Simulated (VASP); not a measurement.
Charges calculation, with input and output: WS₂ (part 2 of 2)

Continued. System: WS₂ (9 atoms in the cell). Method: Kohn-Sham DFT of a periodic cell, PBE, VASP PAW PBE potentials, recommended, no spin polarisation (VASP 6.6.1); cutoff 520 eV, 7×7×1 k-mesh, Gaussian smearing of 0.02 eV. The structure derives from a Materials Project entry.

Geometry of the input (Å; fractional positions):
```
3.1830  0.0000  0.0000
-1.5915  2.7565  0.0000
0.0000  0.0000  28.5322
W  0.6667  0.3333  0.4344
W  0.6667  0.3333  0.8855
W  0.0000  0.0000  0.6593
S  0.6667  0.3333  0.6046
S  0.0000  0.0000  0.3797
S  0.0000  0.0000  0.8308
S  0.6667  0.3333  0.7140
S  0.0000  0.0000  0.4890
S  0.0000  0.0000  0.9402
```

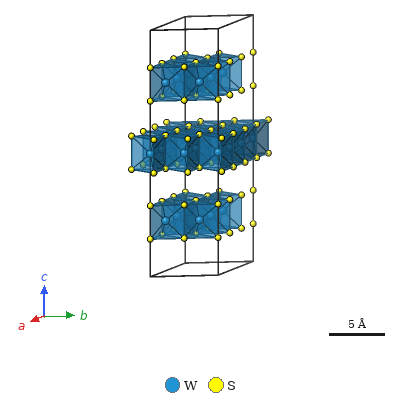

**Figure 1.** The structure as given in the input (polyhedral view of the 3 × 2 repeat of the cell, with the vacuum cut short, seen slightly off an axis; polyhedra are completed across the faces of the cell).

### Parts of OUTCAR, continued
```
 k-point     2 :       0.1429    0.0000    0.0000
  band No.  band energies     occupation
      1     -71.7151      2.00000
      2     -71.7136      2.00000
      3     -71.7136      2.00000
      4     -35.9436      2.00000
      5     -35.9419      2.00000
      6     -35.9417      2.00000
      7     -35.8746      2.00000
      8     -35.8731      2.00000
      9     -35.8728      2.00000
     10     -35.8256      2.00000
     11     -35.8240      2.00000
     12     -35.8238      2.00000
     13     -12.2039      2.00000
     14     -12.1565      2.00000
     15     -12.1149      2.00000
     16     -10.7855      2.00000
     17     -10.7004      2.00000
     18     -10.6269      2.00000
     19      -3.9584      2.00000
     20      -3.7192      2.00000
     21      -3.4709      2.00000
     22      -1.3795      2.00000
     23      -1.3685      2.00000
     24      -1.3612      2.00000
     25      -0.9653      2.00000
     26      -0.6758      2.00000
     27      -0.4644      2.00000
     28      -0.2931      2.00000
     29      -0.2847      2.00000
     30      -0.2804      2.00000
     31       0.1609      2.00000
     32       0.1754      2.00000
     33       0.1849      2.00000
     34       0.7243      2.00000
     35       0.9017      2.00000
     36       1.2003      2.00000
     37       1.9300      2.00000
     38       2.1313      2.00000
     39       2.2598      2.00000
     40       4.6896      0.00000
     41       4.8206      0.00000
     42       4.9877      0.00000
     43       5.0616      0.00000
     44       5.1151      0.00000
     45       5.1355      0.00000
     46       5.1795      0.00000

 k-point     3 :       0.2857   -0.0000    0.0000
  band No.  band energies     occupation
      1     -71.7080      2.00000
      2     -71.7066      2.00000
      3     -71.7065      2.00000
      4     -36.0157      2.00000
      5     -36.0141      2.00000
      6     -36.0138      2.00000
      7     -35.9176      2.00000
      8     -35.9159      2.00000
      9     -35.9157      2.00000
     10     -35.8589      2.00000
     11     -35.8573      2.00000
     12     -35.8570      2.00000
     13     -11.3699      2.00000
     14     -11.3265      2.00000
     15     -11.2885      2.00000
     16     -10.4692      2.00000
     17     -10.4066      2.00000
     18     -10.3552      2.00000
     19      -3.4007      2.00000
     20      -3.2654      2.00000
     21      -3.1443      2.00000
     22      -2.4402      2.00000
     23      -2.3491      2.00000
     24      -2.1998      2.00000
     25      -1.9632      2.00000
     26      -1.8130      2.00000
     27      -1.7407      2.00000
     28      -0.6175      2.00000
     29      -0.6005      2.00000
     30      -0.5884      2.00000
     31       0.3455      2.00000
     32       0.4060      2.00000
     33       0.4265      2.00000
     34       0.4410      2.00000
     35       0.5227      2.00000
     36       0.7251      2.00000
     37       1.2067      2.00000
     38       1.2622      2.00000
     39       1.2984      2.00000
     40       4.5208      0.00000
     41       4.7527      0.00000
     42       4.7961      0.00000
     43       4.8389      0.00000
     44       4.8774      0.00000
     45       5.0317      0.00000
     46       5.5851      0.00000

 k-point     4 :       0.4286    0.0000    0.0000
  band No.  band energies     occupation
      1     -71.7024      2.00000
      2     -71.7009      2.00000
      3     -71.7008      2.00000
      4     -36.1264      2.00000
      5     -36.1248      2.00000
      6     -36.1245      2.00000
      7     -35.8967      2.00000
      8     -35.8950      2.00000
      9     -35.8948      2.00000
     10     -35.8854      2.00000
     11     -35.8838      2.00000
     12     -35.8835      2.00000
     13     -10.5345      2.00000
     14     -10.5055      2.00000
     15     -10.4820      2.00000
     16     -10.1654      2.00000
     17     -10.1337      2.00000
     18     -10.1120      2.00000
     19      -4.1148      2.00000
     20      -4.0531      2.00000
     21      -3.9984      2.00000
     22      -2.8069      2.00000
     23      -2.7510      2.00000
     24      -2.6848      2.00000
     25      -2.2861      2.00000
     26      -2.1182      2.00000
     27      -1.9808      2.00000
     28      -1.0995      2.00000
     29      -1.0813      2.00000
     30      -1.0681      2.00000
     31       0.1149      2.00000
     32       0.2002      2.00000
     33       0.2822      2.00000
     34       0.8938      2.00000
     35       0.9320      2.00000
     36       0.9631      2.00000
     37       1.1695      2.00000
     38       1.2454      2.00000
     39       1.3037      2.00000
     40       5.0444      0.00000
     41       5.0614      0.00000
     42       5.0757      0.00000
     43       5.2848      0.00000
     44       5.3858      0.00000
     45       5.4941      0.00000
     46       6.1203      0.00000

 k-point     5 :       0.1429    0.1429    0.0000
  band No.  band energies     occupation
      1     -71.7100      2.00000
      2     -71.7086      2.00000
      3     -71.7085      2.00000
      4     -35.9680      2.00000
      5     -35.9664      2.00000
      6     -35.9661      2.00000
      7     -35.9248      2.00000
      8     -35.9232      2.00000
      9     -35.9230      2.00000
     10     -35.8588      2.00000
     11     -35.8572      2.00000
     12     -35.8569      2.00000
     13     -11.6190      2.00000
     14     -11.5737      2.00000
     15     -11.5339      2.00000
     16     -10.5611      2.00000
     17     -10.4910      2.00000
     18     -10.4324      2.00000
     19      -3.3720      2.00000
     20      -3.1594      2.00000
     21      -2.9383      2.00000
     22      -2.2292      2.00000
     23      -2.2259      2.00000
     24      -2.2154      2.00000
     25      -1.5037      2.00000
     26      -1.3212      2.00000
     27      -1.2259      2.00000
     28      -0.9707      2.00000
     29      -0.8938      2.00000
     30      -0.7977      2.00000
     31       0.0249      2.00000
     32       0.0348      2.00000
     33       0.0393      2.00000
     34       0.8850      2.00000
     35       1.0048      2.00000
     36       1.1637      2.00000
     37       1.5454      2.00000
     38       1.5659      2.00000
     39       1.5690      2.00000
     40       4.1996      0.00000
     41       4.4121      0.00000
     42       4.6216      0.00000
     43       4.9080      0.00000
     44       4.9968      0.00000
     45       5.1091      0.00000
     46       5.2929      0.00000

 k-point     6 :       0.2857    0.1429    0.0000
  band No.  band energies     occupation
      1     -71.7036      2.00000
      2     -71.7022      2.00000
      3     -71.7021      2.00000
      4     -36.0757      2.00000
      5     -36.0741      2.00000
      6     -36.0738      2.00000
      7     -35.9067      2.00000
      8     -35.9051      2.00000
      9     -35.9048      2.00000
     10     -35.9013      2.00000
     11     -35.8997      2.00000
     12     -35.8995      2.00000
     13     -10.7516      2.00000
     14     -10.7162      2.00000
     15     -10.6860      2.00000
     16     -10.2312      2.00000
     17     -10.1877      2.00000
     18     -10.1549      2.00000
     19      -3.5560      2.00000
     20      -3.4956      2.00000
     21      -3.4469      2.00000
     22      -2.5686      2.00000
     23      -2.5428      2.00000
     24      -2.5133      2.00000
     25      -2.2204      2.00000
     26      -2.0852      2.00000
     27      -1.9490      2.00000
     28      -1.3520      2.00000
     29      -1.2111      2.00000
     30      -1.1105      2.00000
     31      -0.2570      2.00000
     32      -0.2243      2.00000
     33      -0.1967      2.00000
     34       0.4983      2.00000
     35       0.5408      2.00000
     36       0.5897      2.00000
     37       1.4439      2.00000
     38       1.4662      2.00000
     39       1.4804      2.00000
     40       4.4421      0.00000
     41       4.6561      0.00000
     42       4.8945      0.00000
     43       5.3265      0.00000
     44       5.3690      0.00000
     45       5.6213      0.00000
     46       5.8242      0.00000

 k-point     7 :       0.4286    0.1429    0.0000
  band No.  band energies     occupation
      1     -71.7008      2.00000
      2     -71.6994      2.00000
      3     -71.6993      2.00000
      4     -36.1224      2.00000
      5     -36.1208      2.00000
      6     -36.1204      2.00000
      7     -35.9285      2.00000
      8     -35.9270      2.00000
      9     -35.9267      2.00000
     10     -35.8909      2.00000
     11     -35.8892      2.00000
     12     -35.8890      2.00000
     13     -10.2782      2.00000
     14     -10.2576      2.00000
     15     -10.2430      2.00000
     16     -10.0528      2.00000
     17     -10.0327      2.00000
     18     -10.0216      2.00000
     19      -3.9608      2.00000
     20      -3.9028      2.00000
     21      -3.8530      2.00000
     22      -3.0933      2.00000
     23      -3.0819      2.00000
     24      -3.0778      2.00000
     25      -2.2061      2.00000
     26      -2.0726      2.00000
     27      -1.9401      2.00000
     28      -1.2400      2.00000
     29      -1.1554      2.00000
     30      -1.1058      2.00000
     31      -0.2976      2.00000
     32      -0.2448      2.00000
     33      -0.2025      2.00000
     34       0.0916      2.00000
     35       0.1689      2.00000
     36       0.2513      2.00000
     37       1.7289      2.00000
     38       1.7898      2.00000
     39       1.8386      2.00000
     40       4.8966      0.00000
     41       4.9265      0.00000
     42       4.9511      0.00000
     43       5.7196      0.00000
     44       5.7712      0.00000
     45       6.1113      0.00000
     46       6.5082      0.00000

 k-point     8 :       0.2857    0.2857    0.0000
  band No.  band energies     occupation
      1     -71.7001      2.00000
      2     -71.6986      2.00000
      3     -71.6986      2.00000
      4     -36.0801      2.00000
      5     -36.0785      2.00000
      6     -36.0781      2.00000
      7     -35.9891      2.00000
      8     -35.9875      2.00000
      9     -35.9872      2.00000
     10     -35.8883      2.00000
     11     -35.8866      2.00000
     12     -35.8864      2.00000
     13     -10.1763      2.00000
     14     -10.1583      2.00000
     15     -10.1464      2.00000
     16      -9.9919      2.00000
     17      -9.9733      2.00000
     18      -9.9633      2.00000
     19      -3.3673      2.00000
     20      -3.3617      2.00000
     21      -3.3265      2.00000
     22      -3.3232      2.00000
     23      -3.3120      2.00000
     24      -3.2940      2.00000
     25      -1.9369      2.00000
     26      -1.9217      2.00000
     27      -1.8978      2.00000
     28      -1.5920      2.00000
     29      -1.5184      2.00000
     30      -1.4046      2.00000
     31      -1.1947      2.00000
     32      -1.0397      2.00000
     33      -0.9727      2.00000
     34       0.0418      2.00000
     35       0.1030      2.00000
     36       0.1868      2.00000
     37       1.9693      2.00000
     38       2.0088      2.00000
     39       2.0429      2.00000
     40       4.4288      0.00000
     41       4.4581      0.00000
     42       4.4803      0.00000
     43       5.4494      0.00000
     44       5.6884      0.00000
     45       5.9663      0.00000
     46       6.0250      0.00000

------------------------ aborting loop because EDIFF is reached ----------------------------------------

  FORCE on cell =-STRESS in cart. coord.  units (eV):
  Direction    XX          YY          ZZ          XY          YZ          ZX
  --------------------------------------------------------------------------------------
  -------------------------------------------------------------------------------------
  Total        1.3780832      1.3780832      2.9371427     -0.0000000      0.0000000      0.0000000
  in kB        8.8198069      8.8198069     18.7978722     -0.0000000      0.0000000      0.0000000
  external PRESSURE =      12.1458287 kB  Pullay stress =       0.0000000 kB

 VOLUME and BASIS-vectors are now :
 -----------------------------------------------------------------------------
  energy-cutoff  :      520.00
  volume of cell :      250.34
      direct lattice vectors                 reciprocal lattice vectors
     3.182954170  0.000000000  0.000000000     0.314173547  0.181388182  0.000000000
    -1.591477085  2.756519170  0.000000000     0.000000000  0.362776363  0.000000000
     0.000000000  0.000000000 28.532217860     0.000000000  0.000000000  0.035048099

 POSITION                                       TOTAL-FORCE (eV/Angst)
 -----------------------------------------------------------------------------------
      1.59148      0.91884     12.39330         0.000000      0.000000     -0.012090
      1.59148      0.91884     25.26624        -0.000000     -0.000000      0.002615
      0.00000      0.00000     18.81090        -0.000000     -0.000000      0.004089
      1.59148      0.91884     17.25130        -0.000000     -0.000000     -0.206868
      0.00000      0.00000     10.83398        -0.000000     -0.000000     -0.266871
      0.00000      0.00000     23.70594        -0.000000     -0.000000     -0.201217
      1.59148      0.91884     20.37064         0.000000     -0.000000      0.210911
      0.00000      0.00000     13.95312        -0.000000      0.000000      0.203814
      0.00000      0.00000     26.82558         0.000000     -0.000000      0.265617
 -----------------------------------------------------------------------------------
    total drift:                               -0.000000      0.000000     -0.000309

  FREE ENERGIE OF THE ION-ELECTRON SYSTEM (eV)
  ---------------------------------------------------
  free  energy   TOTEN  =       -70.9892758695 eV

  energy  without entropy=      -70.9892758695  energy(sigma->0) =      -70.98927587

 total charge

# of ion       s       p       d       tot
------------------------------------------
    1        2.320   6.326   3.373  12.019
    2        2.320   6.326   3.373  12.019
    3        2.320   6.326   3.373  12.019
    4        1.358   2.365   0.000   3.724
    5        1.358   2.366   0.000   3.724
    6        1.358   2.365   0.000   3.724
    7        1.358   2.365   0.000   3.724
    8        1.358   2.366   0.000   3.724
    9        1.358   2.366   0.000   3.724
--------------------------------------------------
tot         15.109  33.173  10.119  58.401
```

### CONTCAR
```
WS2
   1.00000000000000
     3.1829541698999999    0.0000000000000000    0.0000000000000000
    -1.5914770850000000    2.7565191701999998    0.0000000000000000
     0.0000000000000000    0.0000000000000000   28.5322178599999994
  W               S
     3     6
Direct
     0.6666666667000030    0.3333333332999970    0.4343616800000021
     0.6666666667000030    0.3333333332999970    0.8855337800000029
     0.0000000000000000    0.0000000000000000    0.6592864300000016
     0.6666666667000030    0.3333333332999970    0.6046252100000018
     0.0000000000000000    0.0000000000000000    0.3797102500000022
     0.0000000000000000    0.0000000000000000    0.8308482799999979
     0.6666666667000030    0.3333333332999970    0.7139522100000022
     0.0000000000000000    0.0000000000000000    0.4890304199999989
     0.0000000000000000    0.0000000000000000    0.9401857300000032

  0.00000000E+00  0.00000000E+00  0.00000000E+00
  0.00000000E+00  0.00000000E+00  0.00000000E+00
  0.00000000E+00  0.00000000E+00  0.00000000E+00
  0.00000000E+00  0.00000000E+00  0.00000000E+00
  0.00000000E+00  0.00000000E+00  0.00000000E+00
  0.00000000E+00  0.00000000E+00  0.00000000E+00
  0.00000000E+00  0.00000000E+00  0.00000000E+00
  0.00000000E+00  0.00000000E+00  0.00000000E+00
  0.00000000E+00  0.00000000E+00  0.00000000E+00
```

### Results in brief

```json
{"quantity": "outcome", "value": "converged"}
{"quantity": "space group (tolerance 0.01 Å)", "value": "P3m1 (156)"}
{"quantity": "electrons treated", "value": "78"}
{"quantity": "free energy", "value": "−70.9893 eV"}
{"quantity": "Fermi energy of the self-consistent step", "value": "2.819 eV"}
{"quantity": "gap on the k-point mesh", "value": "1.47 eV"}
{"quantity": "pressure", "value": "1.21 GPa"}
{"quantity": "largest force (length of the vector)", "value": "0.267 eV/Å"}
{"quantity": "hardware", "value": "1 thread of Intel Xeon @ 2.50GHz (Skylake/Cascade Lake), 128 GiB of memory available, shared host"}
```

### Notes

Spin–orbit coupling is left out, which matters for W.
